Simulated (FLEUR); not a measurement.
## Energy of CdSe along an even scaling of the cell

System: CdSe (F-43m, 2 atoms in the cell).
Method: Kohn-Sham DFT of a periodic cell, WC, all-electron, no spin polarisation (FLEUR MaX-R8.1 (later development tree)).

The 5 runs differ only in the geometry, by an even scaling of the cell at fixed fractional positions. The structure derives from a Materials Project entry.

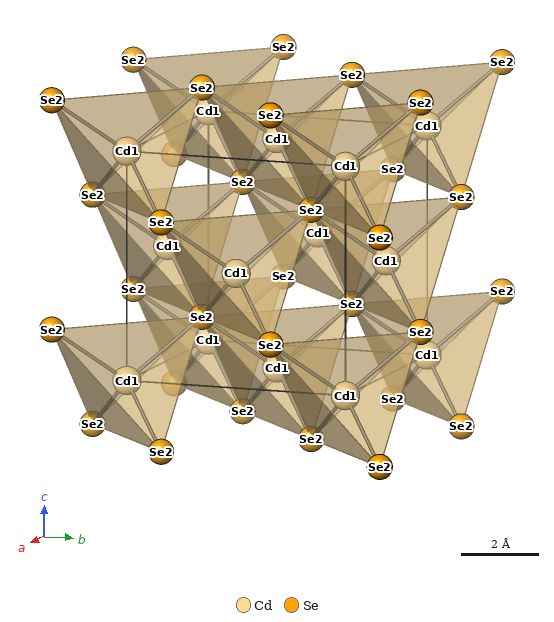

Figure 1. The structure of run 3 (polyhedral view of the cell 4 times as large as that of the calculation, set on its symmetry axes, seen slightly off an axis; polyhedra are completed across the faces of the cell; atoms are numbered from 1 in the order of the input).

### Input of run 3
```
<?xml version="1.0" encoding="UTF-8" standalone="no"?>
<fleurInput fleurInputVersion="0.39">
   <comment>
      CdSe                                                                                                
   </comment>
   <calculationSetup>
      <cutoffs Kmax="4.73" Gmax="14.7" GmaxXC="14.7" numbands="0"/>
      <scfLoop itmax="60" minDistance="0.00001" maxIterBroyd="15" imix="Anderson" alpha="0.05" precondParam="0.0" spinf="2.0" sdNocoIR="T"/>
      <coreElectrons ctail="T" frcor="F" kcrel="0" coretail_lmax="0"/>
      <xcFunctional name="wc" relativisticCorrections="F"/>
      <magnetism jspins="1"/>
      <soc l_soc="F" theta="0.0" phi="0.0" spav="F"/>
      <expertModes spex="0" secvar="F"/>
      <geometryOptimization l_f="F" forcealpha="1.0" forcemix="BFGS" epsdisp="0.00001" epsforce="0.00001"/>
      <ldaU l_linMix="F" mixParam="0.05" spinf="1.0"/>
   </calculationSetup>
   <cell>
      <bzIntegration valenceElectrons="36.0" mode="hist" fermiSmearingEnergy="0.00183747">
         <kPointListSelection listName="default-1"/>
         <!-- k-points included here -->
         <xi:include xmlns:xi="http://www.w3.org/2001/XInclude" href="kpts.xml"> </xi:include>
      </bzIntegration>
      <!-- symmetry operations included here -->
      <xi:include xmlns:xi="http://www.w3.org/2001/XInclude" href="sym.xml"> </xi:include>
      <bulkLattice scale="1.0000000000">
         <bravaisMatrix>
            <row-1>    0.0000000000000000     5.8019716936013745     5.8019716936013745</row-1>
            <row-2>    5.8019716936013745     0.0000000000000000     5.8019716936013745</row-2>
            <row-3>    5.8019716936013745     5.8019716936013745     0.0000000000000000</row-3>
         </bravaisMatrix>
      </bulkLattice>
   </cell>
   <atomSpecies>
      <species name="Cadmium (Cd)" element="Cd" atomicNumber="48">
         <mtSphere radius="2.44" gridPoints="833" logIncrement="0.015"/>
         <atomicCutoffs lmax="10" lnonsphr="8"/>
         <electronConfig flipSpins="F">
            <coreConfig>(1s1/2) (2s1/2) (2p1/2) (2p3/2) (3s1/2) (3p1/2) (3p3/2) (3d3/2) (3d5/2)</coreConfig>
            <valenceConfig>(4s1/2) (4p1/2) (4p3/2) (5s1/2) (4d3/2) (4d5/2)</valenceConfig>
         </electronConfig>
         <energyParameters s="5" p="5" d="4" f="4"/>
         <lo type="SCLO" l="0" n="4" eDeriv="0"/>
         <lo type="SCLO" l="1" n="4" eDeriv="0"/>
         <lo type="SCLO" l="1" n="4" eDeriv="1"/>
         <lo type="SCLO" l="2" n="4" eDeriv="2"/>
         <lo type="SCLO" l="3" n="4" eDeriv="2"/>
      </species>
      <species name="Selenium (Se)" element="Se" atomicNumber="34">
         <mtSphere radius="2.07" gridPoints="707" logIncrement="0.018"/>
         <atomicCutoffs lmax="9" lnonsphr="7"/>
         <electronConfig flipSpins="F">
            <coreConfig>(1s1/2) (2s1/2) (2p1/2) (2p3/2) (3s1/2) (3p1/2) (3p3/2)</coreConfig>
            <valenceConfig>(3d3/2) (3d5/2) (4s1/2) (4p1/2) (4p3/2)</valenceConfig>
            <stateOccupation state="(4p1/2)" spinUp="0.666667" spinDown="0.666667"/>
            <stateOccupation state="(4p3/2)" spinUp="1.333333" spinDown="1.333333"/>
         </electronConfig>
         <energyParameters s="4" p="4" d="4" f="4"/>
         <lo type="SCLO" l="2" n="3" eDeriv="0"/>
         <lo type="SCLO" l="0" n="4" eDeriv="2"/>
         <lo type="SCLO" l="1" n="4" eDeriv="2"/>
         <lo type="SCLO" l="3" n="4" eDeriv="2"/>
      </species>
   </atomSpecies>
   <atomGroups>
      <atomGroup species="Cadmium (Cd)">
         <relPos label="                   1">.0000000000 .0000000000 .0000000000</relPos>
         <force calculate="T" relaxXYZ="TTT"/>
      </atomGroup>
      <atomGroup species="Selenium (Se)">
         <relPos label="                   2">1.000/4.000 1.000/4.000 1.000/4.000</relPos>
         <force calculate="T" relaxXYZ="TTT"/>
      </atomGroup>
   </atomGroups>
   <output dos="F" band="F" slice="F">
      <checks vchk="F" cdinf="F"/>
      <bandDOS minEnergy="-.5*Htr" maxEnergy="0.5*Htr" sigma="0.015" storeEVData="T"/>
      <vacuumDOS vacdos="F" integ="F" star="F" nstars="0" locx1="0.0" locy1="0.0" locx2="0.0" locy2="0.0" nstm="0" tworkf="0.0"/>
      <unfoldingBand unfoldBand="F" supercellX="1" supercellY="1" supercellZ="1"/>
      <plotting iplot="0" polar="F">
         <plot TwoD="T" vec1="  1.0  0.0  0.0" vec2="  0.0  1.0  0.0" vec3="  0.0  0.0  1.0" zero="  0.0  0.0  0.0" file="plot"/>
      </plotting>
      <chargeDensitySlicing numkpt="0" minEigenval="0.0" maxEigenval="0.0" nnne="0" pallst="F"/>
      <specialOutput eonly="F"/>
      <moessbauerParams electricFieldGradient="T" isomerShift="T" coreHyperfine="T" valenceHyperfine="T"/>
      <magneticCircularDichroism mcd="F" energyLo="-10.0" energyUp="0.0"/>
   </output>
  <!-- We include the file relax.xml here to enable relaxations (see documentation) -->
  <xi:include xmlns:xi="http://www.w3.org/2001/XInclude" href="relax.xml"> <xi:fallback/> </xi:include>
</fleurInput>
```

Command:
```bash
inpgen -f crystal.txt -profile fastHighL; fleur_MPI
```

Lattice vectors (Å) and fractional positions of run 3:
```
   0.000000    3.070271    3.070271
   3.070271    0.000000    3.070271
   3.070271    3.070271    0.000000
Cd  0.000000  0.000000  0.000000
Se  0.250000  0.250000  0.250000
```

Run 2 has the same physical settings and fractional positions; its lattice vectors (Å) are:
```
   0.000000    3.028776    3.028776
   3.028776    0.000000    3.028776
   3.028776    3.028776    0.000000
```

### Results, with one run withheld

| run | volume per atom (Å³) | free energy per atom, from the lowest run given (meV) | gap on the mesh (eV) |
| --- | --- | --- | --- |
| 1 | 27.206 | 2.25 | 0.51 |
| 2 | 27.784 | ? | ? |
| 3 | 28.942 | 0.00 | 0.39 |
| 4 | 30.100 | 15.84 | 0.32 |
| 5 | 30.679 | 27.83 | 0.28 |

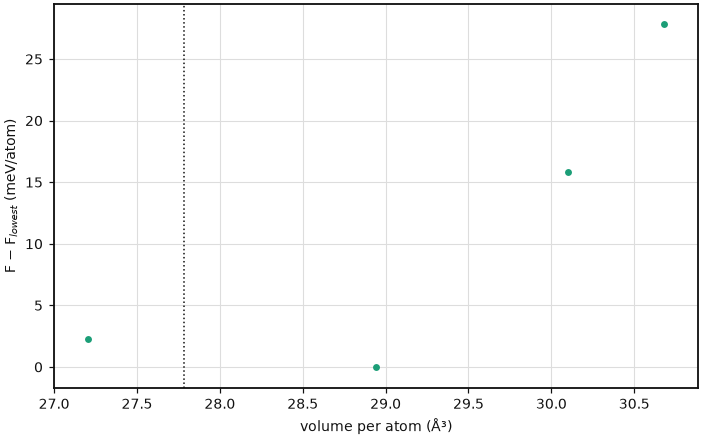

Figure 2. Free energy per atom of the runs given; the dotted line marks run 2.

Fit the runs given and predict run 2.

A quadratic polynomial in V^(−2/3) (the Birch–Murnaghan form), fitted to the 4 runs given, misses them by at most 0.06 meV per atom. With x = V^(−2/3) − 0.10550 Å⁻², it reads F = 2.2951 − 4389.7 x + 8.6736e+05 x² (meV per atom). At run 2 it gives −2.43 meV per atom, and the run itself gives −2.52. The fit has its minimum at 28.163 Å³ per atom, where V d²F/dV² gives 51.2 GPa: the bulk modulus at this level, since symmetry fixes the shape and the positions. The gap on the mesh goes, without turning, from 0.51 eV in run 1 to 0.28 eV in run 5; run 2 has 0.47 eV. These are gaps of this functional on this mesh, which can miss the band edges; they aren't the measured gap.

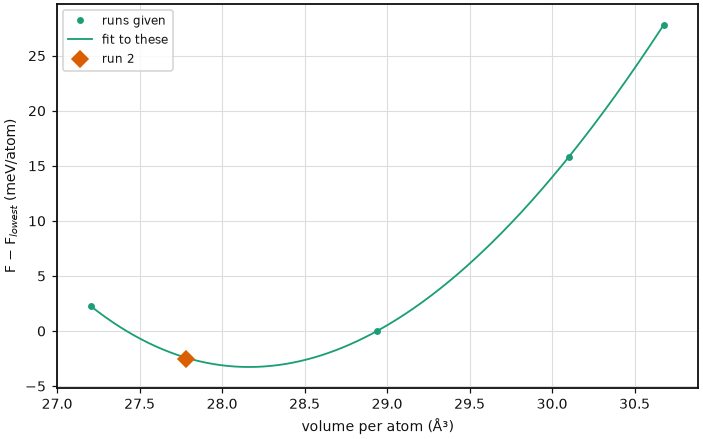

Figure 3. The fit and the withheld run.

### Output (run 2)
```
Welcome to FLEUR        (www.flapw.de)
      MaX-Release 8.1          (www.max-centre.eu)

 ========== k-point set info ==========
 Selected k-point list: default-1
 k-point list type: mesh
 8 x 8 x 8
 Number of k points: 29

 ------------Calculation Setup---------------------------
 Number of MPI-tasks      :            1
 Number of PE/node        :            1
 Number of OMP-threads    :            1
 Most efficient MPI parallelization for:
           1          29
 Additional eigenvalue parallelization possible
 Number of basis functions:          762
 Approximate size of matrices (H+S) per k-point:         0.017 GB
 --------------------------------------------------------

 Iteration:     1   Distance:       5.99424383 me/bohr^3

 Iteration:     2   Distance:       5.42596721 me/bohr^3

 Iteration:     3   Distance:       3.20178421 me/bohr^3

 Iteration:     4   Distance:       1.11259983 me/bohr^3

 Iteration:     5   Distance:       0.87833985 me/bohr^3

 Iteration:     6   Distance:       0.14900652 me/bohr^3

 Iteration:     7   Distance:       0.06101590 me/bohr^3

 Iteration:     8   Distance:       0.05204655 me/bohr^3

 Iteration:     9   Distance:       0.00583072 me/bohr^3

 Iteration:    10   Distance:       0.00518470 me/bohr^3

 Iteration:    11   Distance:       0.00093075 me/bohr^3

 Iteration:    12   Distance:       0.00020785 me/bohr^3

 Iteration:    13   Distance:       0.00014852 me/bohr^3

 Iteration:    14   Distance:       0.00000799 me/bohr^3

 ********************************************************************
 Run finished successfully
 Stop message:
   all done
 ********************************************************************
```

Cost: 5 timed runs behind this (WC equation of state; inputs of 2 atoms) took 2.8 to 3.7 min of wall time each (median 3.3 min), on one thread of Arm Neoverse V1. The hosts were shared, so the times are rough.
